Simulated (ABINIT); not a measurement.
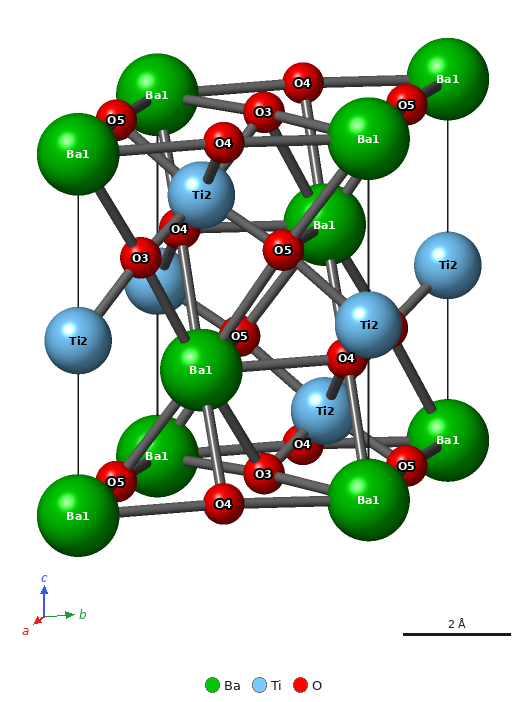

**Figure 1.** The input geometry (ball-and-stick view of the cell 3 times as large as that of the calculation, set on its symmetry axes, seen slightly off an axis; atoms are numbered from 1 in the order of the input). An atom can appear more than once, as a periodic image.

**Berry calculation, with input and output: BaTiO3**

- system: BaTiO3 (R3m, 5 atoms in the cell)
- method: Kohn-Sham DFT of a periodic cell, LDA, PseudoDojo NC SR LDA v0.4.1 standard, no spin polarisation (ABINIT 10.8.3)

The structure derives from an entry of the Crystallography Open Database.

The program's output
```
.Version 10.8.3 of ABINIT
 Symmetries : space group R3 m (#160); Bravais hR (rhombohedral)
================================================================================
 Values of the parameters that define the memory need of the present run
     intxc =       0    ionmov =       0      iscf =       7    lmnmax =       6
     lnmax =       6     mgfft =      45  mpssoang =       3    mqgrid =    3001
     natom =       5  nloc_mem =       1    nspden =       1   nspinor =       1
    nsppol =       1      nsym =       6    n1xccc =    2501    ntypat =       3
    occopt =       1   xclevel =       1
       mpw =        4337          nfft =       91125          nkpt =         125
================================================================================
================================================================================

--------------------------------------------------------------------------------
------------- Echo of variables that govern the present computation ------------
--------------------------------------------------------------------------------
 -outvars: echo values of preprocessed input variables --------
            acell      7.5668413483E+00  7.5668413483E+00  7.5668413483E+00 Bohr
              amu      1.37327000E+02  4.78800000E+01  1.59994000E+01
         berryopt          -1
           diemac      6.00000000E+00
             ecut      3.50000000E+01 Hartree
                       outvar_i_n : Printing only first  50 k-points.
              ixc           7
                       outvar_i_n : Printing only first  50 k-points.
           kptopt           3
         kptrlatt        5    0    0      0    5    0      0    0    5
          kptrlen      3.78342067E+01
            natom           5
            nband          20
            ngfft          45      45      45
             nkpt         125
            nstep          80
             nsym           6
           ntypat           3
           prtden           0
        prtebands           0
           prteig           0
            prtwf           0
            rprim      7.0610024680E-01  4.0766716760E-01  5.7899043330E-01
                      -7.0610024680E-01  4.0766716760E-01  5.7899043330E-01
                       0.0000000000E+00 -8.1533433520E-01  5.7899043330E-01
          spgroup         160
           tolvrs      1.00000000E-13
            typat      1  2  3  3  3
                       outvars : Printing only first  50 k-points.
           xangst      0.0000000000E+00  0.0000000000E+00  0.0000000000E+00
                       1.0939338586E-16  2.1729004658E-16  3.3697849399E+00
                       1.3885197404E+00 -8.0166224595E-01  2.3988417456E+00
                      -1.3885197404E+00 -8.0166224595E-01  2.3988417456E+00
                      -3.9676392794E-16  1.6033244919E+00  2.3988417456E+00
            xcart      0.0000000000E+00  0.0000000000E+00  0.0000000000E+00
                       2.0672353927E-16  4.1061867792E-16  6.3679706395E+00
                       2.6239220297E+00 -1.5149220903E+00  4.5331539186E+00
                      -2.6239220297E+00 -1.5149220903E+00  4.5331539186E+00
                      -7.4977516044E-16  3.0298441807E+00  4.5331539186E+00
             xred      0.0000000000E+00  0.0000000000E+00  0.0000000000E+00
                       4.8450000000E-01  4.8450000000E-01  4.8450000000E-01
                       5.0860000000E-01  1.7500000000E-02  5.0860000000E-01
                       1.7500000000E-02  5.0860000000E-01  5.0860000000E-01
                       5.0860000000E-01  5.0860000000E-01  1.7500000000E-02
            znucl       56.00000   22.00000    8.00000

================================================================================

 chkinp: Checking input parameters for consistency.

================================================================================
== DATASET  1 ==================================================================

--- !DatasetInfo
iteration_state: {dtset: 1, }
dimensions: {natom: 5, nkpt: 125, mband: 20, nsppol: 1, nspinor: 1, nspden: 1, mpw: 4337, }
cutoff_energies: {ecut:  35.0, pawecutdg:  -1.0, }
electrons: {nelect:   4.00000000E+01, charge:   0.00000000E+00, occopt:   1.00000000E+00, tsmear:   1.00000000E-02, }
meta: {optdriver: 0, ionmov: 0, optcell: 0, iscf: 7, paral_kgb: 0, }
...

 Exchange-correlation functional for the present dataset will be:
  LDA: Perdew-Wang 92 LSD fit to Ceperley-Alder data - ixc=7
  J.P.Perdew and Y.Wang, PRB 45, 13244 (1992)

 Real(R)+Recip(G) space primitive vectors, cartesian coordinates (Bohr,Bohr^-1):
 R(1)=  5.3429485  3.0847528  4.3811288  G(1)=  0.0935813  0.0540292  0.0760839
 R(2)= -5.3429485  3.0847528  4.3811288  G(2)= -0.0935813  0.0540292  0.0760839
 R(3)=  0.0000000 -6.1695056  4.3811288  G(3)=  0.0000000 -0.1080584  0.0760839
 Unit cell volume ucvol=  4.3325005E+02 bohr^3
 Angles (23,13,12)=  8.98370000E+01  8.98370000E+01  8.98370000E+01 degrees

 getcut: wavevector=  0.0000  0.0000  0.0000  ngfft=  45  45  45
         ecut(hartree)=     35.000   => boxcut(ratio)=   2.18345

--- Pseudopotential description ------------------------------------------------
- pspini: atom type   1  psp file is ./Ba.upf
  56.00000  10.00000  180309                  znucl, zion, pspdat
12 -1012 2 -1 1912                            pspcod,pspxc,lmax,lloc,mmax
     nproj     2     2     2

- pspini: atom type   2  psp file is ./Ti.upf
  22.00000  12.00000  180309                  znucl, zion, pspdat
12 -1012 2 -1 1568                            pspcod,pspxc,lmax,lloc,mmax
     nproj     2     2     2

- pspini: atom type   3  psp file is ./O.upf
   8.00000   6.00000  201201                  znucl, zion, pspdat
12 -1012 2 -1 926                             pspcod,pspxc,lmax,lloc,mmax
     nproj     2     2     1

   2.38488445E+03                                ecore*ucvol(ha*bohr**3)
--------------------------------------------------------------------------------

  initberry: for direction 1, nkstr =   5, nstr =     25
  initberry: for direction 2, nkstr =   5, nstr =     25
  initberry: for direction 3, nkstr =   5, nstr =     25

================================================================================

--- !BeginCycle
iteration_state: {dtset: 1, }
solver: {iscf: 7, nstep: 80, nline: 4, wfoptalg: 0, }
tolerances: {tolvrs: 1.00E-13, }
...

     iter   Etot(hartree)      deltaE(h)  residm     vres2
 ETOT  1  -136.78994765091    -1.368E+02 2.509E-01 1.324E+03
 ETOT  2  -133.91370636846     2.876E+00 3.711E-02 1.325E+04
 ETOT  3  -137.33683869509    -3.423E+00 5.330E-02 1.812E+02
 ETOT  4  -137.35515981318    -1.832E-02 2.462E-01 1.466E+02
 ETOT  5  -137.39172088890    -3.656E-02 6.574E-03 1.958E+01
 ETOT  6  -137.39388014690    -2.159E-03 1.869E-03 7.138E+00
 ETOT  7  -137.39541622386    -1.536E-03 2.399E-04 5.128E-01
 ETOT  8  -137.39558925451    -1.730E-04 7.743E-05 9.147E-02
 ETOT  9  -137.39561852375    -2.927E-05 2.154E-05 5.049E-03
 ETOT 10  -137.39562041549    -1.892E-06 7.028E-06 1.674E-03
 ETOT 11  -137.39562076884    -3.534E-07 2.238E-06 8.528E-04
 ETOT 12  -137.39562093202    -1.632E-07 7.144E-07 1.589E-04
 ETOT 13  -137.39562097207    -4.005E-08 2.471E-07 3.428E-06
 ETOT 14  -137.39562097819    -6.120E-09 7.442E-08 1.929E-06
 ETOT 15  -137.39562098017    -1.980E-09 2.603E-08 1.273E-06
 ETOT 16  -137.39562098075    -5.771E-10 7.893E-09 7.426E-07
 ETOT 17  -137.39562098097    -2.206E-10 2.809E-09 4.167E-07
 ETOT 18  -137.39562098112    -1.463E-10 8.451E-10 1.025E-07
 ETOT 19  -137.39562098115    -3.746E-11 3.054E-10 9.469E-09
 ETOT 20  -137.39562098116    -6.935E-12 9.139E-11 2.652E-10
 ETOT 21  -137.39562098116    -3.013E-12 3.335E-11 5.704E-10
 ETOT 22  -137.39562098117    -1.108E-12 9.941E-12 2.859E-10
 ETOT 23  -137.39562098116     1.563E-12 3.654E-12 9.315E-11
 ETOT 24  -137.39562098116    -5.400E-13 1.087E-12 3.972E-11
 ETOT 25  -137.39562098117    -2.217E-12 4.049E-13 8.389E-12
 ETOT 26  -137.39562098117     1.023E-12 1.189E-13 5.041E-12
 ETOT 27  -137.39562098117    -1.819E-12 4.476E-14 7.631E-13
 ETOT 28  -137.39562098117     1.705E-12 1.308E-14 1.355E-13
 ETOT 29  -137.39562098116     2.558E-12 4.948E-15 8.093E-14

 At SCF step   29       vres2   =  8.09E-14 < tolvrs=  1.00E-13 =>converged.

 Computing the polarization (Berry phase) for reciprocal vector:
  0.20000  0.00000  0.00000 (in reduced coordinates)
  0.01872  0.01081  0.01522 (in cartesian coordinates - atomic units)
 Number of strings:    25
 Number of k points in string:    5

 Summary of the results
 Electronic Berry phase    -2.490900677E-01
            Ionic phase     2.220000000E-02
            Total phase    -2.268900677E-01
    Remapping in [-1,1]    -2.268900677E-01

           Polarization    -3.962670716E-03 (a.u. of charge)/bohr^2
           Polarization    -2.267232790E-01 C/m^2

 Computing the polarization (Berry phase) for reciprocal vector:
  0.00000  0.20000  0.00000 (in reduced coordinates)
 -0.01872  0.01081  0.01522 (in cartesian coordinates - atomic units)
 Number of strings:    25
 Number of k points in string:    5

 Summary of the results
 Electronic Berry phase    -2.490900671E-01
            Ionic phase     2.220000000E-02
            Total phase    -2.268900671E-01
    Remapping in [-1,1]    -2.268900671E-01

           Polarization    -3.962670705E-03 (a.u. of charge)/bohr^2
           Polarization    -2.267232783E-01 C/m^2

 Computing the polarization (Berry phase) for reciprocal vector:
  0.00000  0.00000  0.20000 (in reduced coordinates)
  0.00000 -0.02161  0.01522 (in cartesian coordinates - atomic units)
 Number of strings:    25
 Number of k points in string:    5

 Summary of the results
 Electronic Berry phase    -2.490900680E-01
            Ionic phase     2.220000000E-02
            Total phase    -2.268900680E-01
    Remapping in [-1,1]    -2.268900680E-01

           Polarization    -3.962670721E-03 (a.u. of charge)/bohr^2
           Polarization    -2.267232792E-01 C/m^2

 Polarization in cartesian coordinates (a.u.):
 (the sum of the electronic and ionic Berry phase has been folded into [-1, 1])
     Electronic berry phase:       -0.786985736E-11   0.813922127E-11  -0.755657607E-02
     Ionic:                        -0.109494168E-16   0.189850513E-16   0.673475223E-03
     Total:                        -0.786986860E-11   0.813924032E-11  -0.688310085E-02

 Polarization in cartesian coordinates (C/m^2):
 (the sum of the electronic and ionic Berry phase has been folded into [-1, 1])
     Electronic berry phase:       -0.450272050E-09   0.465683643E-09  -0.432347734E+00
     Ionic:                        -0.626468321E-15   0.108622527E-14   0.385327275E-01
     Total:                        -0.450272693E-09   0.465684733E-09  -0.393815007E+00

 Cartesian components of stress tensor (hartree/bohr^3)
  sigma(1 1)=  2.42709310E-04  sigma(3 2)=  0.00000000E+00
  sigma(2 2)=  2.42709308E-04  sigma(3 1)=  0.00000000E+00
  sigma(3 3)=  2.44003306E-04  sigma(2 1)=  0.00000000E+00

--- !ResultsGS
iteration_state: {dtset: 1, }
comment   : Summary of ground state results
lattice_vectors:
- [  5.3429485,   3.0847528,   4.3811288, ]
- [ -5.3429485,   3.0847528,   4.3811288, ]
- [  0.0000000,  -6.1695056,   4.3811288, ]
lattice_lengths: [   7.56684,    7.56684,    7.56684, ]
lattice_angles: [ 89.837,  89.837,  89.837, ] # degrees, (23, 13, 12)
lattice_volume:   4.3325005E+02
convergence: {deltae:  2.558E-12, res2:  8.093E-14, residm:  4.948E-15, diffor: null, }
etotal    :  -1.37395621E+02
entropy   :   0.00000000E+00
fermie    :   2.23702659E-01
cartesian_stress_tensor: # hartree/bohr^3
- [  2.42709310E-04,   0.00000000E+00,   0.00000000E+00, ]
- [  0.00000000E+00,   2.42709308E-04,   0.00000000E+00, ]
- [  0.00000000E+00,   0.00000000E+00,   2.44003306E-04, ]
pressure_GPa:  -7.1534E+00
xred      :
- [  0.0000E+00,   0.0000E+00,   0.0000E+00, Ba]
- [  4.8450E-01,   4.8450E-01,   4.8450E-01, Ti]
- [  5.0860E-01,   1.7500E-02,   5.0860E-01,  O]
- [  1.7500E-02,   5.0860E-01,   5.0860E-01,  O]
- [  5.0860E-01,   5.0860E-01,   1.7500E-02,  O]
cartesian_forces: # hartree/bohr
- [  5.10674085E-20,   7.36792813E-20,  -3.06785213E-03, ]
- [  9.44719465E-21,  -1.36101899E-20,  -1.80313958E-04, ]
- [ -2.66873508E-04,   1.54079491E-04,   1.08272203E-03, ]
- [  2.66873508E-04,   1.54079491E-04,   1.08272203E-03, ]
- [ -4.04717802E-20,  -3.08158983E-04,   1.08272203E-03, ]
force_length_stats: {min:   1.80313958E-04, max:   3.06785213E-03, mean:   1.32506613E-03, }
...

 Integrated electronic density in atomic spheres:
 ------------------------------------------------
 Atom  Sphere_radius  Integrated_density
    1        2.00000          5.27721152
    2        2.00000          9.46050338
    3        2.00000          6.19691679
    4        2.00000          6.19691679
    5        2.00000          6.19691679
================================================================================

 ----iterations are completed or convergence reached----

 Mean square residual over all n,k,spin=   25.843E-19; max=  49.482E-16
 reduced coordinates (array xred) for    5 atoms
       0.000000000000      0.000000000000      0.000000000000
       0.484500000000      0.484500000000      0.484500000000
       0.508600000000      0.017500000000      0.508600000000
       0.017500000000      0.508600000000      0.508600000000
       0.508600000000      0.508600000000      0.017500000000
 rms dE/dt=  7.1302E-03; max dE/dt=  1.3443E-02; dE/dt below (all hartree)
    1       0.013442941514      0.013442941514      0.013442941514
    2       0.000792265010      0.000792265010      0.000792265010
    3      -0.003790663986     -0.006642446824     -0.003790663986
    4      -0.006642446824     -0.003790663986     -0.003790663986
    5      -0.003790663986     -0.003790663986     -0.006642446824

 cartesian coordinates (angstrom) at end:
    1      0.00000000000000     0.00000000000000     0.00000000000000
    2      0.00000000000000     0.00000000000000     3.36978493985099
    3      1.38851974037647    -0.80166224595060     2.39884174562355
    4     -1.38851974037647    -0.80166224595060     2.39884174562354
    5     -0.00000000000000     1.60332449190121     2.39884174562355

 cartesian forces (hartree/bohr) at end:
    1      0.00000000000000     0.00000000000000    -0.00306785212958
    2      0.00000000000000    -0.00000000000000    -0.00018031395781
    3     -0.00026687350767     0.00015407949148     0.00108272202913
    4      0.00026687350767     0.00015407949148     0.00108272202913
    5     -0.00000000000000    -0.00030815898296     0.00108272202913
 frms,max,avg= 9.3971544E-04 3.0678521E-03   0.000E+00  0.000E+00 -5.219E-07 h/b

 cartesian forces (eV/Angstrom) at end:
    1      0.00000000000000     0.00000000000000    -0.15775529932146
    2      0.00000000000000    -0.00000000000000    -0.00927211651179
    3     -0.01372318752852     0.00792308601305     0.05567580527775
    4      0.01372318752852     0.00792308601305     0.05567580527775
    5     -0.00000000000000    -0.01584617202609     0.05567580527775
 frms,max,avg= 4.8322111E-02 1.5775530E-01   0.000E+00  0.000E+00 -2.684E-05 e/A
 length scales=  7.566841348300  7.566841348300  7.566841348300 bohr
              =  4.004199997322  4.004199997322  4.004199997322 angstroms
 Fermi (or HOMO) energy (hartree) =   0.22370   Average Vxc (hartree)=  -0.43839
 Eigenvalues (hartree) for nkpt= 125  k points:
 kpt#   1, nband= 20, wtk=  0.00800, kpt=  0.0000  0.0000  0.0000 (reduced coord)
  -1.81578   -0.95594   -0.95594   -0.95558   -0.67944   -0.37707   -0.35108   -0.35108
  -0.13307   -0.13307   -0.13297    0.14659    0.14667    0.14667    0.17904    0.17904
   0.18792    0.20860    0.21388    0.21388
 prteigrs : prtvol=0 or 1, do not print more k-points.

--- !EnergyTerms
iteration_state     : {dtset: 1, }
comment             : Components of total free energy in Hartree
kinetic             :  6.26654296985910E+01
hartree             :  2.99807778241336E+01
xc                  : -2.77476458616710E+01
Ewald energy        : -1.03236698731937E+02
psp_core            :  5.50463743648169E+00
local_psp           : -1.00745334421963E+02
non_local_psp       : -3.81678692479859E+00
total_energy        : -1.37395620981163E+02
total_energy_eV     : -3.73872531102483E+03
band_energy         : -1.09204140752325E+01
...

 Cartesian components of stress tensor (hartree/bohr^3)
  sigma(1 1)=  2.42709310E-04  sigma(3 2)=  0.00000000E+00
  sigma(2 2)=  2.42709308E-04  sigma(3 1)=  0.00000000E+00
  sigma(3 3)=  2.44003306E-04  sigma(2 1)=  0.00000000E+00

-Cartesian components of stress tensor (GPa)         [Pressure= -7.1534E+00 GPa]
- sigma(1 1)=  7.14075445E+00  sigma(3 2)=  0.00000000E+00
- sigma(2 2)=  7.14075438E+00  sigma(3 1)=  0.00000000E+00
- sigma(3 3)=  7.17882511E+00  sigma(2 1)=  0.00000000E+00

== END DATASET(S) ==============================================================
================================================================================

 -outvars: echo values of variables after computation  --------
            acell      7.5668413483E+00  7.5668413483E+00  7.5668413483E+00 Bohr
           etotal     -1.3739562098E+02
            fcart      5.1067408542E-20  7.3679281307E-20 -3.0678521296E-03
                       9.4471946518E-21 -1.3610189928E-20 -1.8031395781E-04
                      -2.6687350767E-04  1.5407949148E-04  1.0827220291E-03
                       2.6687350767E-04  1.5407949148E-04  1.0827220291E-03
                      -4.0471780194E-20 -3.0815898296E-04  1.0827220291E-03
            rprim      7.0610024680E-01  4.0766716760E-01  5.7899043330E-01
                      -7.0610024680E-01  4.0766716760E-01  5.7899043330E-01
                       0.0000000000E+00 -8.1533433520E-01  5.7899043330E-01
           strten      2.4270931042E-04  2.4270930819E-04  2.4400330602E-04
                       0.0000000000E+00  0.0000000000E+00  0.0000000000E+00
           xangst      0.0000000000E+00  0.0000000000E+00  0.0000000000E+00
                       1.0939338586E-16  2.1729004658E-16  3.3697849399E+00
                       1.3885197404E+00 -8.0166224595E-01  2.3988417456E+00
                      -1.3885197404E+00 -8.0166224595E-01  2.3988417456E+00
                      -3.9676392794E-16  1.6033244919E+00  2.3988417456E+00
             xred      0.0000000000E+00  0.0000000000E+00  0.0000000000E+00
                       4.8450000000E-01  4.8450000000E-01  4.8450000000E-01
                       5.0860000000E-01  1.7500000000E-02  5.0860000000E-01
                       1.7500000000E-02  5.0860000000E-01  5.0860000000E-01
                       5.0860000000E-01  5.0860000000E-01  1.7500000000E-02
 Calculation completed.
```

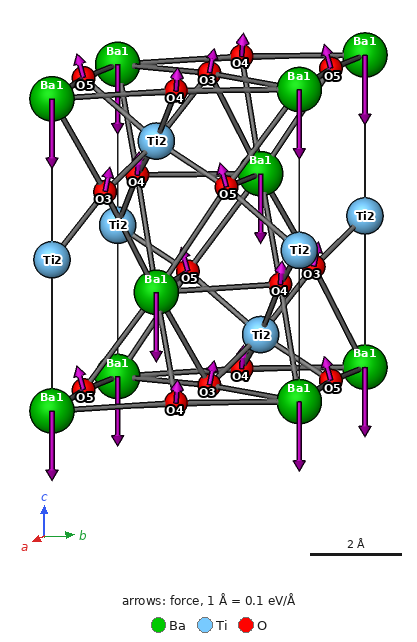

**Figure 2.** Forces on the atoms as pink arrows (ball-and-stick view of the cell 3 times as large as that of the calculation, set on its symmetry axes, seen slightly off an axis; atoms are numbered from 1 in the order of the input); the smallest are left out. The largest act on Ba1 (0.16 eV/Å); all 3 O atoms (0.06 eV/Å). The geometry is not a stationary point of this energy.

The run was set up as follows.

The input
```
# Pseudopotentials
pp_dirpath "./"
pseudos "Ba.upf, Ti.upf, O.upf"

# Structure
acell 7.5668413483 7.5668413483 7.5668413483
rprim
     0.7061002468     0.4076671676     0.5789904333
    -0.7061002468     0.4076671676     0.5789904333
     0.0000000000    -0.8153343352     0.5789904333
ntypat 3
znucl 56 22 8
natom 5
typat 1 2 3 3 3
xred
            0.0            0.0            0.0
   0.4845000000   0.4845000000   0.4845000000
   0.5086000000   0.0175000000   0.5086000000
   0.0175000000   0.5086000000   0.5086000000
   0.5086000000   0.5086000000   0.0175000000

# Plane-wave basis
ecut 35.0

# k points
kptopt 3
ngkpt 5 5 5
nshiftk 1
shiftk 0.0 0.0 0.0
istwfk *1

# Exchange and correlation
ixc 7

# Bands and occupations
nband 20
occopt 1

# SCF cycle
nstep 80
diemac 6.0
tolvrs 1.0e-13

# Output
iomode 3
prteig 0
prtebands 0
prtwf 0
prtden 0

# Berry phase
berryopt -1
rfdir 1 1 1
```

Command:
```bash
abinit run.abi > log 2>&1
```

Summary

- outcome: converged
- space group (tolerance 0.01 Å): R3m (160)
- electrons treated: 40
- free energy: −3738.7253 eV
- Fermi energy: 6.087 eV
- pressure: −7.15 GPa
- largest force (length of the vector): 0.158 eV/Å
- hardware: 1 thread of AMD EPYC (Zen 5), 32 GiB of memory available, shared host
- wall time: 9.9 min
- peak memory: 0.26 GiB

Remarks

Points of doubt noted for this run: cutoff too low for stress; dojo041 ba apart from other sets. The cell is under a tension of 7.2 GPa at this level, so it is not at its equilibrium volume.
